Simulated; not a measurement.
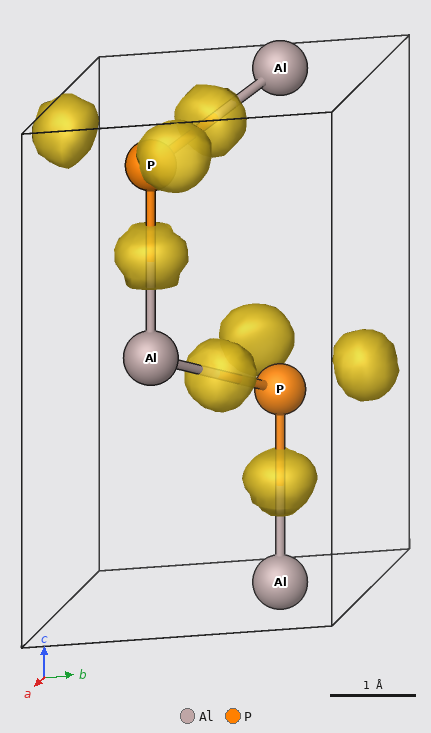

Figure. AlP. Isosurface of the ELF at 0.9 (yellow), seen slightly off an axis. Only the valence region is drawn (cores and ρ < 0.01 e/Å³ removed). Sticks mark near contacts.

Space group P6₃mc; a structure from a database of computed crystals, not necessarily the ambient phase; changed on purpose from its base cell (functional PBE, strained and moved within the space group); computed pressure about 6 GPa in this cell.

These are results of DFT PBE, scalar-relativistic, plane waves, PAW, not measurements.

Core electrons are frozen (PAW), and the valence fields are smoothed inside the atomic spheres.

```cif
data_structure
_symmetry_space_group_name_H-M 'P 1'
_symmetry_Int_Tables_number 1
_cell_length_a 3.8102
_cell_length_b 3.8102
_cell_length_c 6.2541
_cell_angle_alpha 90.000
_cell_angle_beta 90.000
_cell_angle_gamma 120.000
_cell_volume 78.63
loop_
_atom_site_label
_atom_site_type_symbol
_atom_site_fract_x
_atom_site_fract_y
_atom_site_fract_z
_atom_site_occupancy
Al1 Al 0.33333 0.66667 0.00007 1
Al2 Al 0.66667 0.33333 0.50007 1
P1 P 0.33333 0.66667 0.37493 1
P2 P 0.66667 0.33333 0.87493 1
```

### What do the ELF domains correspond to?

At this value the surface marks out eight regions between bonded Al–P atoms (shared pairs), counted in one cell of 4 atoms. Any copies at cell faces, edges or corners count once. Along the contacts the grid gives the following. Al–P (2.33 Å): the ELF peaks at about 0.95 between the atoms (localised, covalent bonding).

The PBE single point behind this (4 atoms in its input) took 6.2 s (wall time) on one thread (processor not recorded). Command: `dft run input.yaml --threads 1 --pin off --max-ram 1331MiB --backend cpu --events-out ev --progress --plain --runs-dir out`. The program was a development build.
